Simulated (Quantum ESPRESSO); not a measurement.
# BaH2 (P6_3/mmc) in Quantum ESPRESSO: equation of state

Aim: energy against volume of BaH2 in PBEsol, for its equilibrium volume and stiffness.

Program: Quantum ESPRESSO 7.5. These are calculated values, not measurements. Logs are shortened: lines on timing, memory, paths and dates and some standing lists are left out, and cuts for length are marked.

### 1 The structure

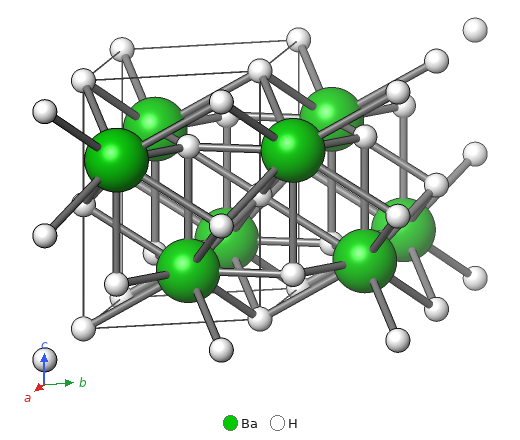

The structure, seen slightly off an axis (barium green, hydrogen white).

The cell comes from a database or a generator and needn't be the stable form of this composition.

### 2 Single point, PBEsol, 16.36 Å³/atom

Input file pw.in:

```
&CONTROL
  calculation = 'scf'
  prefix = 'pwscf'
  outdir = './tmp'
  pseudo_dir = './pseudo'
  tstress = .true.
  disk_io = 'nowf'
/
&SYSTEM
  ibrav = 0
  nat = 6
  ntyp = 2
  ecutwfc = 45
  ecutrho = 360
  nbnd = 19
  occupations = 'smearing'
  smearing = 'fd'
  degauss = 0.00367493
/
&ELECTRONS
  conv_thr = 1.2d-09
  electron_maxstep = 120
  mixing_beta = 0.5
/
ATOMIC_SPECIES
Ba   137.3270 ba_pbesol_v1.uspp.F.UPF
H      1.0080 h_pbesol_v1.4.uspp.F.UPF
CELL_PARAMETERS angstrom
   4.3709377580    0.0000000000    0.0000000000
  -2.1854688790    3.7853431368    0.0000000000
   0.0000000000    0.0000000000    5.9316805054
ATOMIC_POSITIONS crystal
Ba     0.3333333333    0.6666666667    0.2500000000
Ba     0.6666666667    0.3333333333    0.7500000000
H      0.0000000000    0.0000000000    0.0000000000
H      0.0000000000    0.0000000000    0.5000000000
H      0.6666666667    0.3333333333    0.2500000000
H      0.3333333333    0.6666666667    0.7500000000
K_POINTS automatic
7 7 5 0 0 0
```

Potentials or basis: GBRV 1.5 PBEsol.

The run is started by

```sh
$ OMP_NUM_THREADS=1 mpirun -n 2 pw.x -nk 2 -in pw.in > pw.out
```

pw.out:

```text
This program is part of the open-source Quantum ESPRESSO suite
     for quantum simulation of materials; please cite
[... 13 lines left out ...]
     --------------------
     sticks:   dense  smooth     PW     G-vecs:    dense   smooth      PW
     Sum        1675     847    253                76177    27053    4189

     Using Slab Decomposition

     bravais-lattice index     =            0
     lattice parameter (alat)  =       8.2599  a.u.
     unit-cell volume          =     662.2992 (a.u.)^3
     number of atoms/cell      =            6
     number of atomic types    =            2
     number of electrons       =        24.00
     number of Kohn-Sham states=           19
     kinetic-energy cutoff     =      45.0000  Ry
     charge density cutoff     =     360.0000  Ry
     scf convergence threshold =      1.2E-09
     mixing beta               =       0.5000
     number of iterations used =            8  plain     mixing
     Exchange-correlation= SLA  PW   PSX  PSC
                           (   1   4  10   8   0   0   0)

     celldm(1)=   8.259875  celldm(2)=   0.000000  celldm(3)=   0.000000
     celldm(4)=   0.000000  celldm(5)=   0.000000  celldm(6)=   0.000000

     crystal axes: (cart. coord. in units of alat)
               a(1) = (   1.000000   0.000000   0.000000 )
               a(2) = (  -0.500000   0.866025   0.000000 )
               a(3) = (   0.000000   0.000000   1.357073 )

     reciprocal axes: (cart. coord. in units 2 pi/alat)
               b(1) = (  1.000000  0.577350 -0.000000 )
               b(2) = (  0.000000  1.154701  0.000000 )
               b(3) = (  0.000000 -0.000000  0.736880 )

     PseudoPot. # 1 for Ba read from file:
     ba_pbesol_v1.uspp.F.UPF
     Pseudo is Ultrasoft + core correction, Zval = 10.0
     Generated by new atomic code, or converted to UPF format
     Using radial grid of  907 points,  7 beta functions with:
                l(1) =   0
                l(2) =   0
                l(3) =   1
                l(4) =   1
                l(5) =   2
                l(6) =   2
                l(7) =   3
     Q(r) pseudized with  6 coefficients,  rinner =    1.700   1.700   1.700
                                                       1.700   1.700   1.700
                                                       1.700

     PseudoPot. # 2 for H  read from file:
     h_pbesol_v1.4.uspp.F.UPF
     Pseudo is Ultrasoft, Zval =  1.0
     Generated by new atomic code, or converted to UPF format
     Using radial grid of  615 points,  2 beta functions with:
                l(1) =   0
                l(2) =   0
     Q(r) pseudized with  8 coefficients,  rinner =    0.700

     atomic species   valence    mass     pseudopotential
     Ba               10.00   137.32700     Ba( 1.00)
     H                 1.00     1.00800     H ( 1.00)

     24 Sym. Ops., with inversion, found (12 have fractional translation)

   Cartesian axes

     site n.     atom                  positions (alat units)
         1        Ba     tau(   1) = (  -0.0000000   0.5773503   0.3392682  )
         2        Ba     tau(   2) = (   0.5000000   0.2886751   1.0178046  )
         3        H      tau(   3) = (   0.0000000   0.0000000   0.0000000  )
         4        H      tau(   4) = (   0.0000000   0.0000000   0.6785364  )
         5        H      tau(   5) = (   0.5000000   0.2886751   0.3392682  )
         6        H      tau(   6) = (  -0.0000000   0.5773503   1.0178046  )

     number of k points=    24  Fermi-Dirac smearing, width (Ry)=  0.0037
                       cart. coord. in units 2pi/alat
        k(    1) = (   0.0000000   0.0000000   0.0000000), wk =   0.0081633
        k(    2) = (   0.0000000   0.0000000   0.1473760), wk =   0.0163265
        k(    3) = (   0.0000000   0.0000000   0.2947521), wk =   0.0163265
        k(    4) = (   0.0000000   0.1649572   0.0000000), wk =   0.0489796
        k(    5) = (   0.0000000   0.1649572   0.1473760), wk =   0.0979592
        k(    6) = (   0.0000000   0.1649572   0.2947521), wk =   0.0979592
[... 16 lines left out ...]
        k(   23) = (   0.2857143   0.4948717   0.1473760), wk =   0.0979592
        k(   24) = (   0.2857143   0.4948717   0.2947521), wk =   0.0979592

     Dense  grid:    76177 G-vectors     FFT dimensions: (  50,  50,  72)

     Smooth grid:    27053 G-vectors     FFT dimensions: (  36,  36,  48)

     Initial potential from superposition of free atoms

     starting charge      23.9723, renormalised to      24.0000

     negative rho (up, down):  1.910E-01 0.000E+00
     Starting wfcs are   30 randomized atomic wfcs

     Self-consistent Calculation

     iteration #  1     ecut=    45.00 Ry     beta= 0.50
     Davidson diagonalization with overlap
     ethr =  1.00E-02,  avg # of iterations =  3.2

     negative rho (up, down):  1.843E-01 0.000E+00

     total energy              =    -145.14191993 Ry
     estimated scf accuracy    <       0.27175713 Ry

     iteration #  2     ecut=    45.00 Ry     beta= 0.50
     Davidson diagonalization with overlap
     ethr =  1.13E-03,  avg # of iterations =  2.4

     negative rho (up, down):  1.801E-01 0.000E+00

     total energy              =    -145.16978901 Ry
     estimated scf accuracy    <       0.01179086 Ry

     iteration #  3     ecut=    45.00 Ry     beta= 0.50
     Davidson diagonalization with overlap
     ethr =  4.91E-05,  avg # of iterations =  4.5

     negative rho (up, down):  1.776E-01 0.000E+00

     total energy              =    -145.17217634 Ry
     estimated scf accuracy    <       0.00061170 Ry

     iteration #  4     ecut=    45.00 Ry     beta= 0.50
     Davidson diagonalization with overlap
     ethr =  2.55E-06,  avg # of iterations =  4.8

     negative rho (up, down):  1.769E-01 0.000E+00

     total energy              =    -145.17229887 Ry
     estimated scf accuracy    <       0.00005092 Ry

     iteration #  5     ecut=    45.00 Ry     beta= 0.50
     Davidson diagonalization with overlap
     ethr =  2.12E-07,  avg # of iterations =  2.1

     negative rho (up, down):  1.765E-01 0.000E+00

     total energy              =    -145.17230956 Ry
     estimated scf accuracy    <       0.00000344 Ry

     iteration #  6     ecut=    45.00 Ry     beta= 0.50
     Davidson diagonalization with overlap
     ethr =  1.43E-08,  avg # of iterations =  2.0

     negative rho (up, down):  1.765E-01 0.000E+00

     total energy              =    -145.17231020 Ry
     estimated scf accuracy    <       0.00000002 Ry

     iteration #  7     ecut=    45.00 Ry     beta= 0.50
     Davidson diagonalization with overlap
     ethr =  7.08E-11,  avg # of iterations =  3.5

     negative rho (up, down):  1.765E-01 0.000E+00

     total energy              =    -145.17231021 Ry
     estimated scf accuracy    <          2.0E-09 Ry

     iteration #  8     ecut=    45.00 Ry     beta= 0.50
     Davidson diagonalization with overlap
     ethr =  8.38E-12,  avg # of iterations =  2.4

     negative rho (up, down):  1.765E-01 0.000E+00

     End of self-consistent calculation

          k = 0.0000 0.0000 0.0000 (  3365 PWs)   bands (ev):

   -20.1056 -19.8799  -6.0635  -5.1032  -5.1032  -4.8083  -4.8083  -4.7238
     2.3750   3.7075   6.3830   6.7652   9.5522   9.5522  10.6119  10.6119
    10.6550  10.6550  11.5564

          k = 0.0000 0.0000 0.1474 (  3372 PWs)   bands (ev):

   -20.0846 -19.9021  -5.9591  -5.0757  -5.0757  -4.8847  -4.8372  -4.8372
     2.6284   3.7705   6.2323   6.7408   9.3675   9.3675  10.1988  10.1988
    10.8765  11.1889  11.1889

          k = 0.0000 0.0000 0.2948 (  3396 PWs)   bands (ev):

   -20.0292 -19.9595  -5.6679  -5.2630  -5.0032  -5.0032  -4.9121  -4.9121
     3.2136   3.7059   6.1541   6.4913   9.3160   9.3160   9.6126   9.6126
    10.5652  11.3436  12.3593

          k = 0.0000 0.1650 0.0000 (  3361 PWs)   bands (ev):

   -20.0877 -19.8816  -5.9965  -5.2242  -5.1480  -4.9500  -4.8067  -4.7750
     2.7590   3.9247   6.0826   6.1339   9.8886  10.1814  10.2312  10.3054
    10.6094  10.9671  11.7784

          k = 0.0000 0.1650 0.1474 (  3373 PWs)   bands (ev):

   -20.0685 -19.9018  -5.9229  -5.1800  -5.1166  -5.0928  -4.8406  -4.7883
     2.9814   4.0056   5.9341   6.0947   9.5942  10.1315  10.2958  10.3989
    10.4014  11.0790  11.7896

          k = 0.0000 0.1650 0.2948 (  3371 PWs)   bands (ev):

   -20.0177 -19.9540  -5.7128  -5.4099  -5.0354  -5.0333  -4.9279  -4.8860
     3.5108   3.9757   5.7643   5.9798   9.5531   9.8708   9.9580  10.0574
    10.3829  11.1231  12.1937

          k = 0.0000 0.3299 0.0000 (  3371 PWs)   bands (ev):

   -20.0428 -19.8902  -5.8168  -5.5050  -5.2376  -5.2104  -4.9182  -4.8131
     3.6257   4.3092   5.2921   5.5955   9.7033  10.0188  10.2817  10.8531
    11.8323  11.8730  13.0154

          k = 0.0000 0.3299 0.1474 (  3369 PWs)   bands (ev):

   -20.0283 -19.9049  -5.8670  -5.4530  -5.2856  -5.1993  -4.8560  -4.8482
     3.7660   4.4308   5.3110   5.4668   9.7673   9.8398  10.3910  10.9896
    11.4269  11.5997  12.1622

          k = 0.0000 0.3299 0.2948 (  3386 PWs)   bands (ev):

   -19.9904 -19.9433  -5.8458  -5.6820  -5.0969  -5.0581  -4.9658  -4.8742
     4.1264   4.4909   5.2519   5.4085   9.5130   9.9871  10.0366  10.5426
    11.3092  11.7339  12.2056

          k = 0.0000 0.4949 0.0000 (  3372 PWs)   bands (ev):

   -19.9958 -19.9078  -5.7290  -5.6048  -5.3817  -5.3024  -5.0998  -4.8239
     4.0985   4.5268   5.1943   5.2182   9.4025  10.5250  10.6805  12.1273
    12.2945  12.4580  12.9486

          k = 0.0000 0.4949 0.1474 (  3380 PWs)   bands (ev):

   -19.9872 -19.9161  -5.9046  -5.6189  -5.3250  -5.2596  -4.9489  -4.8729
     4.1822   4.5117   5.2159   5.3643   9.6293   9.9706  10.4989  11.1993
    12.1801  12.5989  13.0727

          k = 0.0000 0.4949 0.2948 (  3385 PWs)   bands (ev):

   -19.9651 -19.9379  -5.9761  -5.8677  -5.1451  -5.0375  -4.9975  -4.8881
     4.3438   4.4726   5.3963   5.5102   9.2587   9.4579  10.2691  11.2080
    11.8737  12.7999  12.9020
[... 27 lines left out ...]
   -19.9980 -19.9120  -5.8406  -5.6005  -5.3360  -5.2472  -4.9396  -4.8897
     4.3008   4.6755   5.0324   5.2440   9.4498   9.8332  10.5337  11.4591
    11.9602  12.0948  12.7076

          k = 0.1429 0.4124 0.2948 (  3378 PWs)   bands (ev):

   -19.9713 -19.9385  -5.9063  -5.8040  -5.2312  -5.0785  -4.9790  -4.8441
     4.5240   4.7614   5.1312   5.2772   9.0530   9.3150  10.3707  10.9130
    12.1729  12.4338  12.8236

          k = 0.1429 0.5774 0.0000 (  3374 PWs)   bands (ev):

   -19.9774 -19.9180  -5.7251  -5.5157  -5.3987  -5.3725  -5.1789  -4.8885
     4.3289   4.6865   5.0536   5.1536   9.5372  10.6320  10.6941  12.0275
    12.4853  12.5084  13.1028

          k = 0.1429 0.5774 0.1474 (  3387 PWs)   bands (ev):

   -19.9715 -19.9235  -5.8701  -5.6383  -5.4287  -5.1986  -5.0044  -4.9241
     4.4257   4.6367   5.2198   5.2320   9.3758   9.8761  10.5360  11.6536
    12.2659  12.9694  12.9980

          k = 0.1429 0.5774 0.2948 (  3371 PWs)   bands (ev):

   -19.9564 -19.9380  -5.9611  -5.8780  -5.2864  -5.1109  -4.9510  -4.8526
     4.5765   4.6201   5.4091   5.4642   8.8776   8.9600  10.5389  11.2885
    12.5251  12.8188  12.8296

          k = 0.2857 0.4949 0.0000 (  3393 PWs)   bands (ev):

   -19.9667 -19.9251  -5.6538  -5.4832  -5.4653  -5.3637  -5.2239  -4.9630
     4.7773   4.8068   4.8204   4.9723   9.8457  10.2996  10.7716  12.0351
    12.1851  12.1947  12.7702

          k = 0.2857 0.4949 0.1474 (  3380 PWs)   bands (ev):

   -19.9625 -19.9288  -5.7566  -5.6904  -5.5162  -5.1512  -5.0283  -4.9943
     4.8419   4.8923   4.9337   5.0463   9.2866   9.5322  10.7295  12.0143
    12.1834  12.8187  12.8440

          k = 0.2857 0.4949 0.2948 (  3381 PWs)   bands (ev):

   -19.9517 -19.9389  -5.9001  -5.8634  -5.4000  -5.2056  -4.8999  -4.8421
     4.9192   4.9604   5.2243   5.2551   8.5553   8.6347  10.7433  11.3010
    12.2177  12.2790  13.6604

     the Fermi energy is     7.6164 ev

!    total energy              =    -145.17231021 Ry
     estimated scf accuracy    <          6.7E-10 Ry
     smearing contrib. (-TS)   =      -0.00000000 Ry
     internal energy E=F+TS    =    -145.17231021 Ry

     The total energy is F=E-TS. E is the sum of the following terms:
     one-electron contribution =      -6.90520592 Ry
     hartree contribution      =      12.14318320 Ry
     xc contribution           =     -57.99521192 Ry
     ewald contribution        =     -92.41507557 Ry

     convergence has been achieved in   8 iterations

     Computing stress (Cartesian axis) and pressure

     negative rho (up, down):  1.765E-01 0.000E+00
          total   stress  (Ry/bohr**3)                   (kbar)     P=       -0.16
   0.00002520  -0.00000000   0.00000000            3.71       -0.00        0.00
   0.00000000   0.00002520   0.00000000            0.00        3.71        0.00
   0.00000000   0.00000000  -0.00005375            0.00        0.00       -7.91

=------------------------------------------------------------------------------=
   JOB DONE.
=------------------------------------------------------------------------------=
```

Wall time 30 s (2 MPI ranks of Intel Xeon at 2.70GHz, shared host); peak memory 0.64 GiB.

Results:

```yaml
Free_energy: -1975.1699 eV
Pressure: 0.0 GPa
Band_gap_on_the_k_mesh: 1.79 eV, indirect (least direct gap 2.63 eV)
```

Caveat: spin-orbit coupling is left out, which moves the levels of the heavy elements; an odd mesh through Γ misses points on the zone boundary, where band edges often lie.

### 3 Single point, PBEsol, 16.71 Å³/atom

pw.in: that of step 2 with these lines changed.

```diff
@@ -28,5 +28,5 @@
 CELL_PARAMETERS angstrom
-   4.3709377580    0.0000000000    0.0000000000
-  -2.1854688790    3.7853431368    0.0000000000
-   0.0000000000    0.0000000000    5.9316805054
+   4.4017200240    0.0000000000    0.0000000000
+  -2.2008600120    3.8120013612    0.0000000000
+   0.0000000000    0.0000000000    5.9734542796
 ATOMIC_POSITIONS crystal
```

Potentials or basis: GBRV 1.5 PBEsol.

The run is started by

```sh
$ OMP_NUM_THREADS=1 mpirun -n 2 pw.x -nk 2 -in pw.in > pw.out
```

Wall time 24 s (2 MPI ranks of Intel Xeon at 2.70GHz, shared host); peak memory 0.66 GiB.

The run converged. Its results:

```yaml
Free_energy: -1975.1649 eV
Pressure: -0.8 GPa
Band_gap_on_the_k_mesh: 1.78 eV, indirect (least direct gap 2.62 eV)
```

Caveat: spin-orbit coupling is left out, which moves the levels of the heavy elements; an odd mesh through Γ misses points on the zone boundary, where band edges often lie.

### 4 Single point, PBEsol, 17.05 Å³/atom

pw.in: that of step 3 with these lines changed.

```diff
@@ -28,5 +28,5 @@
 CELL_PARAMETERS angstrom
-   4.4017200240    0.0000000000    0.0000000000
-  -2.2008600120    3.8120013612    0.0000000000
-   0.0000000000    0.0000000000    5.9734542796
+   4.4320776731    0.0000000000    0.0000000000
+  -2.2160388366    3.8382918565    0.0000000000
+   0.0000000000    0.0000000000    6.0146518179
 ATOMIC_POSITIONS crystal
```

The run is started by

```sh
$ OMP_NUM_THREADS=1 mpirun -n 2 pw.x -nk 2 -in pw.in > pw.out
```

Run time: 21 s. Hardware: 2 MPI ranks of Intel Xeon at 2.70GHz, shared host; peak memory 0.66 GiB.

Results (log left out):

| Item | Value |
| --- | --- |
| Free energy | -1975.1504 eV |
| Pressure | -1.5 GPa |
| Band gap on the k mesh | 1.77 eV, indirect (least direct gap 2.62 eV) |

Caveat: spin-orbit coupling is left out, which moves the levels of the heavy elements; an odd mesh through Γ misses points on the zone boundary, where band edges often lie.

[end of part 1 of 2]
